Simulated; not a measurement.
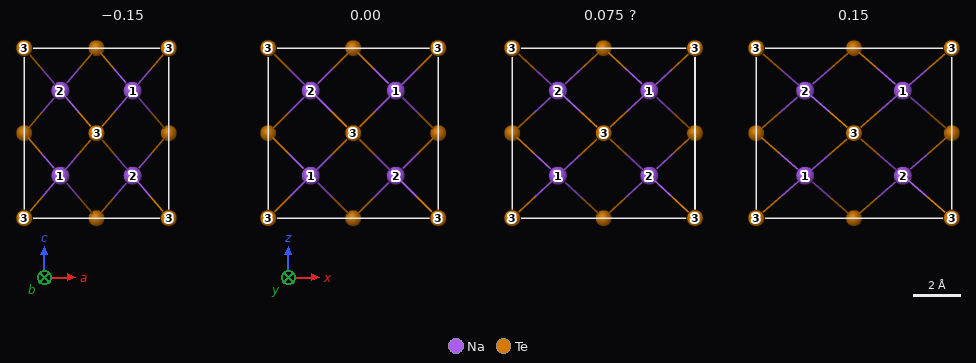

Solid Na₂Te (Fm-3m): the cell is strained along x alone, with the atoms kept at their fractional coordinates. x, y and z are the Cartesian axes of the input. The picture is a ball-and-stick view of the conventional cell (4 times the calculation's cell), seen along the b axis. Lengths and directions refer to the drawn axes.

Theory: DFT r2SCAN, scalar-relativistic, plane waves, PAW. (plane-wave cutoff 500 eV; k-point mesh 6 × 6 × 6; occupations gaussian; smearing width 0.05 eV; no spin polarisation). Energies (free energies at the smearing named) are counted from the cell as listed in its source, which wasn't relaxed.

```
 strain  E − E(ref) (meV/atom)
−0.1500                   82.0
−0.1125                   42.6
−0.0750                   16.7
−0.0375                    2.9
 0.0000                    0.0
 0.0375                    7.0
 0.0750                      ?
 0.1125                   47.0
 0.1312                   61.7
 0.1500                   78.3
```

### Fill in the missing row.

A straight line between the two neighbours gives 27.0 meV/atom. A cubic through the four nearest rows (0.0000, 0.0375, 0.1125, 0.1312) gives, with Lagrange weights, (−0.1428)(0.0) + (0.5998)(7.0) + (1.0018)(47.0) + (−0.4588)(61.7) = 23.0 meV/atom. The calculation gives 22.9 meV/atom, so the cubic is 0.1 meV/atom too high and the straight line 4.1 meV/atom too high, as the curve bends upwards here.

The whole profile:

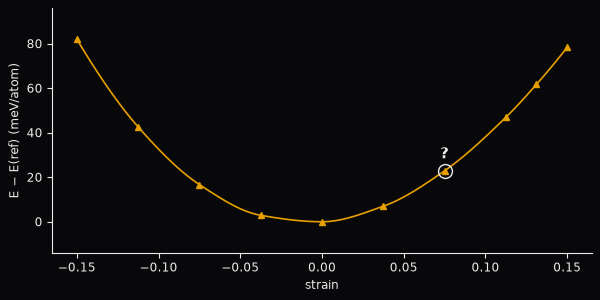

Cost: 10 of the runs behind this (r2SCAN single point; inputs of 3 atoms) took 4.7 to 9.4 s of wall time each (median 7.6 s), on one thread of Arm Neoverse V2 or virtual AMD Turin (Zen 5). Launch command: `dft run input.yaml --threads 1 --pin off --max-ram 2560MiB --backend cpu --events-out ev --progress --plain --runs-dir out`. The hosts were shared, so the times are rough. The program was a development build.
